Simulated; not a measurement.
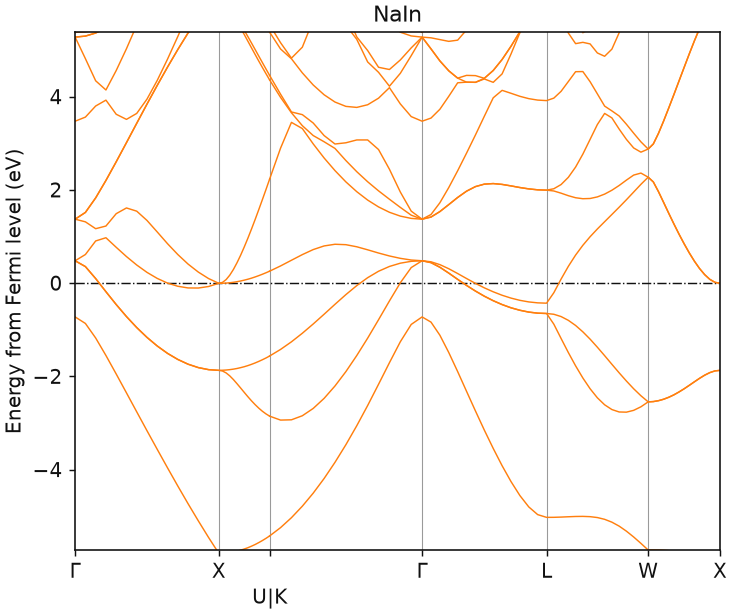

What does this figure show?

Band structure of NaIn, space group Fd-3m, 4 atoms in the cell. Level of theory: DFT r2SCAN, scalar-relativistic, plane waves, PAW, no spin polarisation, 10×10×10 k mesh. Energies are counted from the Fermi level.

A metal: bands cross the Fermi level along this path. The last band that the electron count would fill rises to 0.48 eV above the Fermi level at Γ, leaving holes there, and the next band dips to 0.43 eV below it at L, holding electrons: an overlap of 0.91 eV. At Γ the nearest levels lie 0.73 eV below and 0.48 eV above the Fermi level.

The r2SCAN single point behind this (4 atoms in its input) took 68 s of wall time on one thread of Intel Xeon Platinum 8488C (Sapphire Rapids). The host was shared, so the time is rough. The program was a development build.
